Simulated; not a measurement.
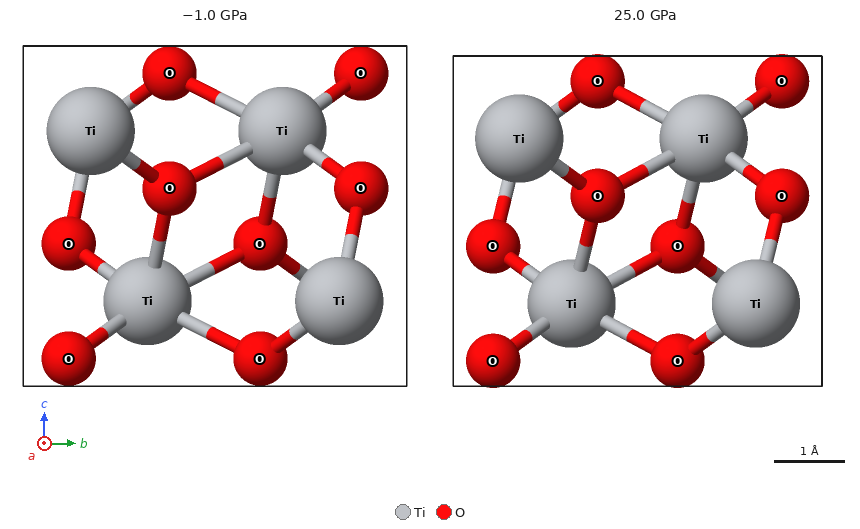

Solid TiO$_{2}$ (set up in Pbcn), relaxed (cell and atoms) at several target pressures. The picture shows the first and the last member. The picture is a ball-and-stick view of the cell of the calculation, seen along the a axis.

Computed with an electronic-structure code: DFT r2SCAN, scalar-relativistic, plane waves, PAW. Settings: plane-wave cutoff 500 eV; k-point mesh 6 × 4 × 6; occupations gaussian; smearing width 0.02 eV; no spin polarisation; cell and atoms relaxed; force threshold 0.008 eV/Å.

| pressure (GPa) | volume (Å³/atom) | a (Å) | b (Å) | c (Å) | band gap (eV) |
| --- | --- | --- | --- | --- | --- |
| −1.0 | 10.266 | 4.552 | 5.524 | 4.899 | 3.03 |
| 0.0 | 10.220 | 4.545 | 5.514 | 4.894 | 3.05 |
| 1.0 | ? | ? | ? | ? | ? |
| 4.0 | 10.050 | 4.523 | 5.475 | 4.870 | 3.10 |
| 12.0 | 9.744 | 4.482 | 5.408 | 4.824 | 3.21 |
| 25.0 | 9.326 | 4.432 | 5.311 | 4.754 | 3.33 |

### Fill in the missing row.

Murnaghan's form V = V₀(1 + B′P/B₀)^(−1/B′), with V₀ = 10.220 Å³ from the row at zero pressure, fits the other rows with B₀ = 231 GPa and B′ = 3.59 (largest miss 0.001 Å³). At 1.0 GPa it gives 10.220 × (1 + 3.59 × 1.0/231)^(−1/3.59) = 10.176 Å³ per atom. The calculation gives 10.176 Å³/atom (a = 4.539 Å, b = 5.504 Å, c = 4.888 Å). The estimate is right to the digits shown. For the gap a parabola through the rows −1.0, 0.0, 4.0 gives 3.07 eV, and the calculation 3.06 eV (semilocal gaps, lower than measured ones as a rule). From the first member to the last: Ti–Ti 3.127 → 3.045 Å, O–Ti 2.101 → 2.020 Å, O–Ti 1.953 → 1.903 Å.

The whole series:

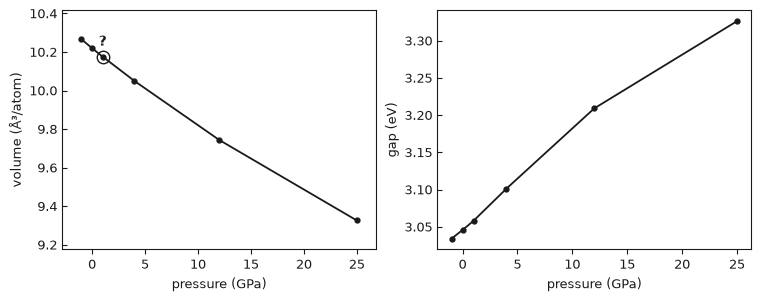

Whether another phase lies lower wasn't checked.

Cost: 6 of the runs behind this (inputs of 12 atoms) took 42 to 66 s of wall time each (median 51 s), on 2 threads of AMD EPYC 9R45 (Zen 5). Among them: r2SCAN cell relaxation, 66 s. Launch command: `dft run input.yaml --threads 2 --pin off --max-ram 5120MiB --backend cpu --events-out ev --progress --plain --runs-dir out`. The hosts were shared with other jobs. The program was a development build.
